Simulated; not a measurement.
# Two runs on SnS

System: SnS (Cmcm, 4 atoms in the cell).
Method of run 1: DFT PBE+D3(BJ), scalar-relativistic, plane waves, PAW, no spin polarisation.

The structure derives from an entry of the Crystallography Open Database. Text and figures count atoms from 1; the logs count them from 0 in places.

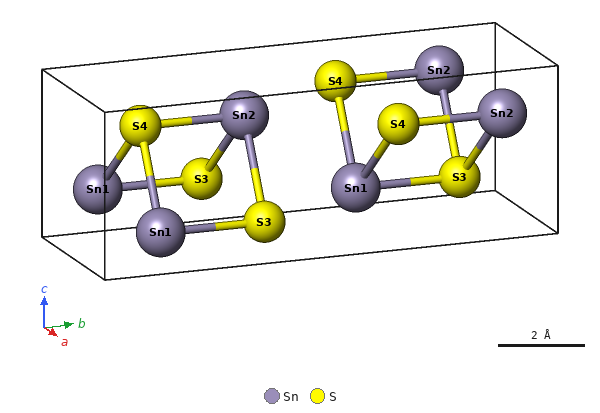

Figure 1. The input geometry (ball-and-stick view of the cell 2 times as large as that of the calculation, set on its symmetry axes, seen slightly off an axis; atoms are numbered from 1 in the order of the input). Near neighbours in the crystal (not all of them lie inside the picture): Sn has 5 S at 2.60 to 2.88 Å; S has 5 Sn at 2.60 to 2.88 Å.

**The input, run 1**
```yaml
crystal:
  lattice:
    - [2.027446871, -5.6726309849, 0.0]
    - [2.027446871, 5.6726309849, 0.0]
    - [0.0, 0.0, 4.0613786045]
  atoms:
    - { symbol: Sn, position: [0.8768307904, 0.1231692096, 0.25] }
    - { symbol: Sn, position: [0.1231692096, 0.8768307904, 0.75] }
    - { symbol: S, position: [0.6478331951, 0.3521668049, 0.25] }
    - { symbol: S, position: [0.3521668049, 0.6478331951, 0.75] }
basis:
  ecutwfc: 420
kpoints:
  mp_grid: { grid: [10, 10, 10] }
hamiltonian:
  xc: pbe
  dispersion: d3bj
scf:
  occupations: { method: gaussian, width: 0.02 }
output:
  forces: true
  stress: true
  eigenvalues: true
relax:
  adjacent_minimum: "off"
  f_tol: 0.001
  max_steps: 60
  cell: { stress_tol: 0.01 }
```

Command:
```bash
dft run input.yaml --threads 2 --pin off --max-ram 7168MiB --backend cpu --events-out ev --progress --plain --runs-dir out
```

Hardware: 2 threads of AMD EPYC (Zen 5), 32 GiB of memory available, shared host.

**Output, shortened to warnings, some set-up lines, iterations and results (run 1)**
```
Basis set: ecut = 420 eV, 1829 PW (Γ), exchange–correlation on 90×90×60 points (8 copies of the dense FFT grid, shifted against one another)
Symmetry: 8 space group operations
k-points: 186 of 1000
Initial density: superposition of atomic densities (neutral atoms: chi_scale 0, normalization atom), corrected by the library's trained network
[...]
SCF iter   1: F=—  HF=-13855.672764 eV  |F-HF|=—  |Δ(HF+E_count)|=         —  Δρ=1.55e-3  dr2=1.39e-3  ethr=1.77e-3  ⟨swp⟩=6.8  Hψ=22244  notcnv=0
SCF iter   2: F=—  HF=-13855.671664 eV  |F-HF|=—  |Δ(HF+E_count)|=   1.10e-3  Δρ=8.48e-4  dr2=4.34e-4  ethr=3.48e-6  ⟨swp⟩=2.1  Hψ=10071  notcnv=0
SCF iter   3: F=—  HF=-13855.671951 eV  |F-HF|=—  |Δ(HF+E_count)|=   2.87e-4  Δρ=3.30e-4  dr2=9.38e-5  ethr=1.09e-6  ⟨swp⟩=2.0  Hψ=8591  notcnv=0
SCF iter   4: F=—  HF=-13855.671878 eV  |F-HF|=—  |Δ(HF+E_count)|=   7.35e-5  Δρ=1.11e-4  dr2=9.38e-6  ethr=2.35e-7  ⟨swp⟩=2.8  Hψ=8004  notcnv=0
SCF iter   5: F=—  HF=-13855.671875 eV  |F-HF|=—  |Δ(HF+E_count)|=   2.34e-6  Δρ=1.77e-5  dr2=3.28e-7  ethr=2.35e-8  ⟨swp⟩=2.0  Hψ=8184  notcnv=0
[... 14 lines ...]
SCF iter   6: F=—  HF=-13855.671879 eV  |F-HF|=—  |Δ(HF+E_count)|=  5.46e-12  Δρ=8.71e-8  dr2=5.54e-12  ethr=1.00e-12  ⟨swp⟩=1.0  Hψ=4464  notcnv=0
SCF iter   7: F=—  HF=-13855.671879 eV  |F-HF|=—  |Δ(HF+E_count)|=  1.82e-12  Δρ=4.87e-8  dr2=1.66e-12  ethr=1.00e-12  ⟨swp⟩=1.0  Hψ=4464  notcnv=0
SCF iter   8: F=-13855.671879 eV  HF=-13855.671879 eV  |F-HF|=5.46e-12  |Δ(HF+E_count)|=    0.00e0  Δρ=1.17e-8  dr2=1.09e-13  ethr=1.00e-12  ⟨swp⟩=5.1  Hψ=16919  notcnv=0
SCF 3 converged in 8 iterations: F = -13855.671879 eV  dr2 = 1.09e-13
relax step   3: F+E_penalty+E_count = -13855.67187942 eV  Δ(F+E_penalty+E_count) = +1.739e-7 eV  max|allowed force component| = 9.294e-4 eV/Å  Δτ_max = 0.0000 Å  P = -0.001 …
basis re-selected at this cell: Δ(F+E_penalty+E_count) = +1.739e-7 eV, ΔP = -0.000 GPa vs the last step (what re-selecting the basis moved, of the pressure what is left beyond the Pulay correction that the steps carried, after the strain that the cell walked since its last selection, with what the …
SCF converged after 8 iterations
Free energy (F): -13855.671879 eV
Harris-Foulkes:  -13855.671879 eV  (|F-HF|=5.46e-12)
Internal energy: -13855.671879 eV  (E = F + TS)
E sigma→0 (E₀):  -13855.671879 eV
Fermi energy:    9.101748 eV
--- Per-component energies (eV) ---
  E_band       = -184.394006
  E_kinetic    = 584.626761
  E_local      = -2073.883740  (includes V_loc(G=0)·N_el)
  E_nonlocal   = -8.241918
  E_hartree    = 1196.370164
  E_xc         = -961.157035
  E_vxc        = -368.631551  (∫ρ·V_xc dr)
  E_paw        = -9467.516455  (= ΣΔE_a)
  E_vpaw       = -711.003895  (= ΣTr[D̂ρ^β])
  E_aug_tail   = 0.000002  (compensation charges beyond the density's cutoff)
  E_ewald      = -3124.457678
  E_disp       = -1.411980  (pairwise vdW)
  E_smearing   = -0.000000  (= −TS)
  E_closure    = 0.000000  (closes the sum)
  Σ components = -13855.671879   (vs F -13855.671879, Δ=0.00e0)
--- Forces (eV/Å), atoms counted from 1 ---
  atom   1  Sn     0.00000000     0.00049529     0.00000000
  atom   2  Sn     0.00000000    -0.00049529     0.00000000
  atom   3  S      0.00000000    -0.00092940     0.00000000
  atom   4  S      0.00000000     0.00092940     0.00000000
  max |Σ_I F_I| component: 0.00e0 eV/Å
--- Stress (GPa, compression-positive) ---
       -0.001363       0.000000       0.000000
        0.000000      -0.000528       0.000000
        0.000000       0.000000      -0.001337
  P = ⅓ Tr σ = -0.0011 GPa (-0.011 kbar)
--- Relaxed structure (2 steps of the walk, 2 accepted, 1 SCFs on fresh bases) ---
  F+E_penalty+E_count = -13855.67187942 eV   max|allowed force component| = 9.294e-4 eV/Å   (the final SCF, on the basis selected at the relaxed cell)
  cell:  # Å, volume = 93.4149 Å³
    - [2.027351556260311, -5.67309564723269, -4.476665339483491e-34]
    - [2.027351556260311, 5.67309564723269, -9.292177881215581e-34]
    - [-1.3790863293418968e-33, -1.723857911677371e-34, 4.061038754314014]
  atoms:
    - { symbol: Sn, position: [0.8768520651949208, 0.12314793480507924, 0.24999999999999997] }
[...]
```

The input of run 2 differs as follows (lines with − go, lines with + come):
```diff
-  mp_grid: { grid: [10, 10, 10] }
+  mp_grid: { grid: [7, 7, 7] }
-  dispersion: d3bj
+  dispersion: d4
```

Predict how the results change.

The total energies belong to different models, so their difference says nothing on which is more stable or more accurate. The gap on the mesh goes from 0.17 to 0.34 eV. The SCF takes 33 iterations over all geometry steps against 18. The irreducible k-points go from 186 to 64.

**Output, shortened to warnings, some set-up lines, iterations and results (run 2)**
```
Basis set: ecut = 420 eV, 1829 PW (Γ), exchange–correlation on 90×90×60 points (8 copies of the dense FFT grid, shifted against one another)
Symmetry: 8 space group operations
k-points: 64 of 343
Initial density: superposition of atomic densities (neutral atoms: chi_scale 0, normalization atom), corrected by the library's trained network
[...]
SCF iter   1: F=—  HF=-13855.802424 eV  |F-HF|=—  |Δ(HF+E_count)|=         —  Δρ=1.53e-3  dr2=1.36e-3  ethr=1.77e-3  ⟨swp⟩=6.9  Hψ=7655  notcnv=0
SCF iter   2: F=—  HF=-13855.801291 eV  |F-HF|=—  |Δ(HF+E_count)|=   1.13e-3  Δρ=8.37e-4  dr2=4.21e-4  ethr=3.40e-6  ⟨swp⟩=2.0  Hψ=3480  notcnv=0
SCF iter   3: F=—  HF=-13855.801576 eV  |F-HF|=—  |Δ(HF+E_count)|=   2.85e-4  Δρ=3.25e-4  dr2=9.13e-5  ethr=1.05e-6  ⟨swp⟩=2.0  Hψ=2930  notcnv=0
SCF iter   4: F=—  HF=-13855.801507 eV  |F-HF|=—  |Δ(HF+E_count)|=   6.86e-5  Δρ=1.10e-4  dr2=9.34e-6  ethr=2.28e-7  ⟨swp⟩=3.0  Hψ=2816  notcnv=0
SCF iter   5: F=—  HF=-13855.801505 eV  |F-HF|=—  |Δ(HF+E_count)|=   2.31e-6  Δρ=1.69e-5  dr2=2.95e-7  ethr=2.34e-8  ⟨swp⟩=2.0  Hψ=2816  notcnv=0
[... 35 lines ...]
SCF iter   3: F=—  HF=-13855.801518 eV  |F-HF|=—  |Δ(HF+E_count)|=  2.69e-10  Δρ=6.05e-7  dr2=2.79e-10  ethr=2.15e-12  ⟨swp⟩=2.0  Hψ=2816  notcnv=0
SCF iter   4: F=—  HF=-13855.801518 eV  |F-HF|=—  |Δ(HF+E_count)|=  1.11e-10  Δρ=1.59e-7  dr2=1.75e-11  ethr=1.00e-12  ⟨swp⟩=2.7  Hψ=2871  notcnv=0
SCF iter   5: F=-13855.801518 eV  HF=-13855.801518 eV  |F-HF|=0.00e0  |Δ(HF+E_count)|=  1.82e-12  Δρ=2.79e-8  dr2=4.93e-13  ethr=1.00e-12  ⟨swp⟩=5.0  Hψ=6830  notcnv=0
SCF 6 converged in 5 iterations: F = -13855.801518 eV  dr2 = 4.93e-13
relax step   6: F+E_penalty+E_count = -13855.80151758 eV  Δ(F+E_penalty+E_count) = +4.110e-7 eV  max|allowed force component| = 2.749e-4 eV/Å  Δτ_max = 0.0000 Å  P = +0.001 …
basis re-selected at this cell: Δ(F+E_penalty+E_count) = +4.110e-7 eV, ΔP = -0.000 GPa vs the last step (what re-selecting the basis moved, of the pressure what is left beyond the Pulay correction that the steps carried, after the strain that the cell walked since its last selection, with what the …
SCF converged after 5 iterations
Free energy (F): -13855.801518 eV
Harris-Foulkes:  -13855.801518 eV  (|F-HF|=0.00e0)
Internal energy: -13855.801518 eV  (E = F + TS)
E sigma→0 (E₀):  -13855.801518 eV
Fermi energy:    9.189138 eV
--- Per-component energies (eV) ---
  E_band       = -184.618590
  E_kinetic    = 584.613903
  E_local      = -2074.968904  (includes V_loc(G=0)·N_el)
  E_nonlocal   = -8.239148
  E_hartree    = 1196.792973
  E_xc         = -961.157949
  E_vxc        = -368.630436  (∫ρ·V_xc dr)
  E_paw        = -9467.501201  (= ΣΔE_a)
  E_vpaw       = -710.979933  (= ΣTr[D̂ρ^β])
  E_aug_tail   = 0.000002  (compensation charges beyond the density's cutoff)
  E_ewald      = -3123.800584
  E_disp       = -1.540609  (pairwise vdW)
  E_smearing   = -0.000000  (= −TS)
  E_closure    = -0.000000  (closes the sum)
  Σ components = -13855.801518   (vs F -13855.801518, Δ=0.00e0)
--- Forces (eV/Å), atoms counted from 1 ---
  atom   1  Sn    -0.00000000    -0.00027489     0.00000000
  atom   2  Sn     0.00000000     0.00027489    -0.00000000
  atom   3  S     -0.00000000    -0.00002369    -0.00000000
  atom   4  S      0.00000000     0.00002369     0.00000000
  max |Σ_I F_I| component: 0.00e0 eV/Å
--- Stress (GPa, compression-positive) ---
        0.000937      -0.000000       0.000000
       -0.000000       0.003135       0.000000
        0.000000       0.000000      -0.002071
  P = ⅓ Tr σ = 0.0007 GPa (0.007 kbar)
--- Relaxed structure (4 steps of the walk, 3 accepted, 2 SCFs on fresh bases) ---
  F+E_penalty+E_count = -13855.80151758 eV   max|allowed force component| = 2.749e-4 eV/Å   (the final SCF, on the basis selected at the relaxed cell)
  cell:  # Å, volume = 93.4585 Å³
    - [2.027708169301385, -5.6749712309431635, -5.163316207762153e-34]
    - [2.027708169301385, 5.6749712309431635, -5.163316207762153e-34]
    - [-1.0343147470064226e-33, 0.0, 4.0608766979486415]
  atoms:
    - { symbol: Sn, position: [0.876713441106188, 0.12328655889381201, 0.25] }
[...]
```

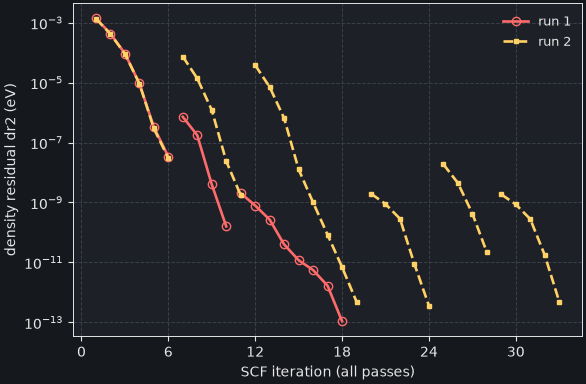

Figure 2. Convergence of the two runs: density residual dr2 against the SCF iteration. A break in a curve parts two SCF passes. Run 1 takes 18 iterations in all, and run 2 takes 33.

**The two runs side by side**

```tsv
quantity	run 1	run 2
outcome	converged	converged
free energy per atom (eV)	−3463.9180	−3463.9504
gap on the mesh (eV)	0.17	0.34
pressure (GPa)	0.00	0.00
volume per atom (Å³)	23.35	23.36
largest force (eV/Å)	0.001	0.000
SCF iterations	18	33
irreducible k-points	186	64
wall time (shared host)	12 s	8.6 s
```

For run 2: These settings are looser than, or depart from, a standard set-up, so the numbers are not reference values for this system.
